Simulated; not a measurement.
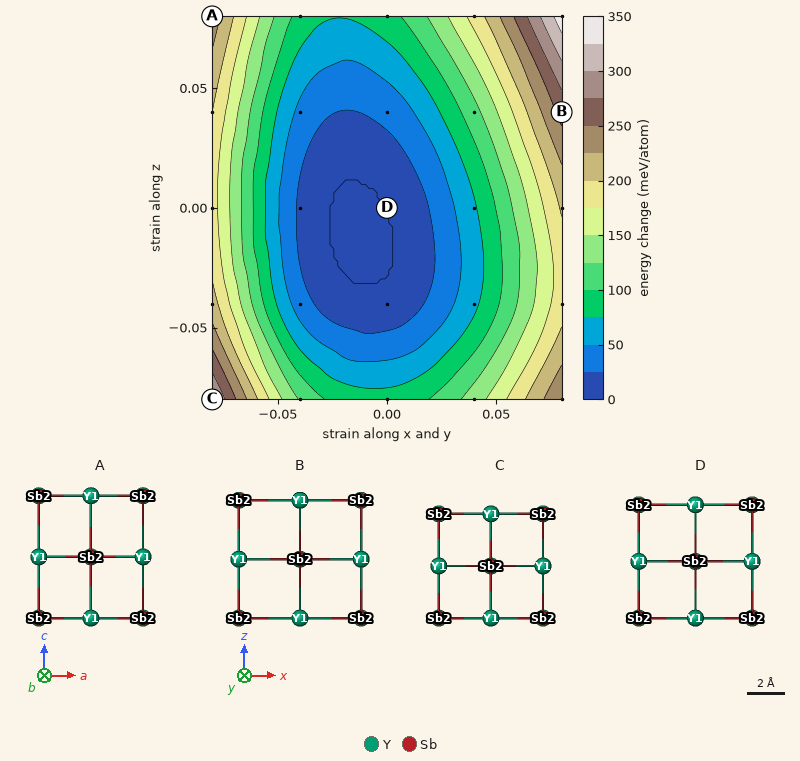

A scan of a crystal of YSb (Fm-3m): the cell is strained equally along x and y and separately along z, with the atoms kept at their fractional coordinates. x, y and z are the Cartesian axes of the input. The map is interpolated between the computed points (dots). The lettered frames are marked on it. A ball-and-stick model of the conventional cell (4 times the calculation's cell), seen along the b axis. Lengths and directions refer to the drawn axes.

These are results of DFT PBEsol, scalar-relativistic, plane waves, PAW, not measurements. (plane-wave cutoff 420 eV; k-point mesh 14 × 14 × 14; occupations gaussian; smearing width 0.15 eV; no spin polarisation). Energies (free energies at the smearing named) are counted from the cell as listed in its source, which wasn't relaxed.

Question: Where is the lowest point of the map, and what else does it tell?

Answer: In pairs of (strain along x and y; strain along z): the lowest computed point lies at (0.000, 0.000) (0 meV/atom), the highest at (0.080, 0.080) (339 meV/atom). The valley is tilted: raising the in-plane strain is made harder by raising the strain along z. Over the ranges scanned the energy rises more along the first axis, the in-plane strain. The pressure runs from −10.1 GPa at (0.080, 0.080) to 21.5 GPa at (−0.080, −0.080). The frames lie at A (−0.080, 0.080): 239 meV/atom, B (0.080, 0.040): 259 meV/atom, C (−0.080, −0.080): 303 meV/atom, D (0.000, 0.000): 0 meV/atom.

Timing: 25 of the runs behind this (PBEsol single point; inputs of 2 atoms) needed 4.3 to 16 s of wall time each (median 12 s), on one thread of Arm Neoverse V1. Launch command: `dft run input.yaml --threads 1 --pin off --max-ram 2560MiB --backend cpu --events-out ev --progress --plain --runs-dir out`. The hosts were shared, and the program was a development build.
